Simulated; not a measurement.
Consider N.

Input file:

```
crystal:
  lattice:
    - [3.5745666249, 0.0, 0.0]
    - [-1.7872833124, 3.142807619, 0.0]
    - [0.0, 0.0, 5.89]
  atoms:
    - { symbol: "N", position: [0.3333333333, 0.6666666667, 0.25], spin: 3.2 }
    - { symbol: "N", position: [0.6666666667, 0.3333333333, 0.75], spin: 3.2 }
basis:
  ecutwfc: 500
kpoints:
  mp_grid: { grid: [6, 6, 4] }
hamiltonian:
  xc: r2scan
scf:
  occupations: { method: gaussian, width: 0.05 }
output:
  forces: true
  stress: true
  eigenvalues: true
  populations: true
  write_density: true
  write_potential: true
  elf: true
  volumetric_format: npy
magnetization:
  spin_polarized: true
```

Launched as:

```sh
dft run input.yaml --threads 1 --pin off --max-ram 2560MiB --backend cpu --events-out ev --progress --plain --runs-dir out
```

Below, planes, directions and counts refer to the conventional cell (a = 3.57 Å, b = 6.29 Å, c = 5.89 Å, α = 90.00°, β = 90.00°, γ = 90.00°).

Space group Cmcm; changed on purpose from its base cell (strain -0.0150 x Voigt [1, 0, 0, 0, 0, 0], atoms carried along); spin-polarised.

These are results of DFT r2SCAN, scalar-relativistic, plane waves, PAW, not measurements.

Q: What can the converged valence pseudo-density, electron localisation function and spin density tell about the bonding?

A: N–N (3.57 Å): the density is about 0.01 e/Å³ at the midpoint; the ELF is about 0 at the midpoint; no localised pair shows between them.
The largest spin moments sit on N: +2.9 μB (×4) in one cell of 4 atoms: parallel main moments (a ferromagnetic arrangement) in this solution. The cell of the calculation (2 atoms) carries 6.0 μB of net spin moment.

Q: Does the calculation give a band gap?

A: It is gapped, with a Kohn–Sham gap of 3.9 eV on the k-point mesh (the band edges may lie off the mesh, which would make the gap smaller).

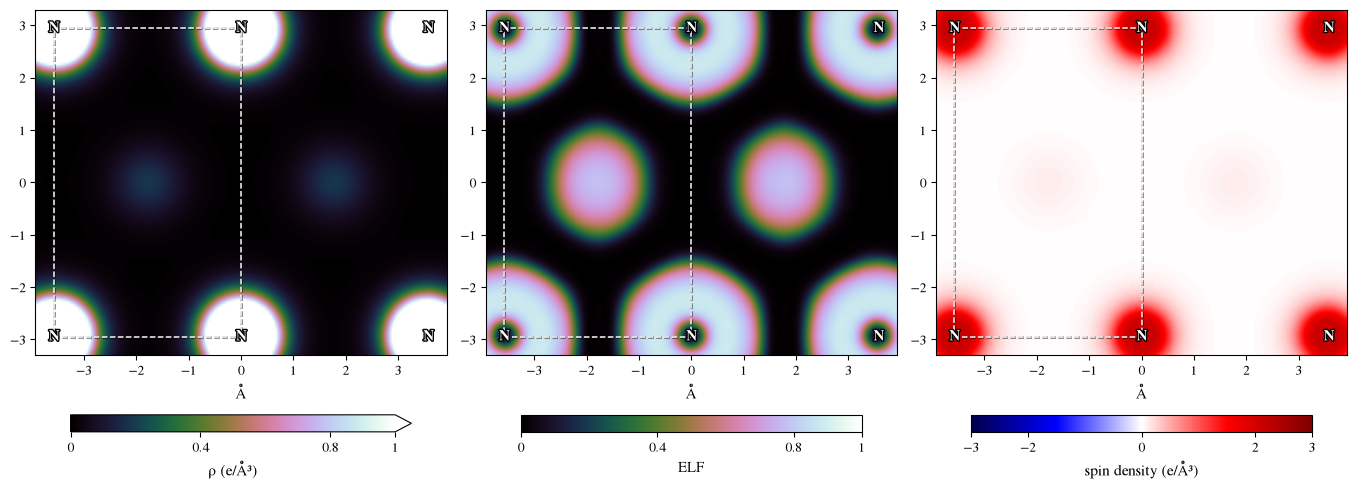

Computed valence pseudo-density, electron localisation function and spin density on the (010) plane of the conventional cell, in this order. 

The density is the valence pseudo-density of a PAW calculation; it isn't the true density close to the nuclei.

Timing: the r2SCAN single point behind this (2 atoms in its input) needed 18 s on one thread of Arm Neoverse V1, with a peak memory of 0.46 GiB. The host was shared, so the time is rough. The program was a development build.
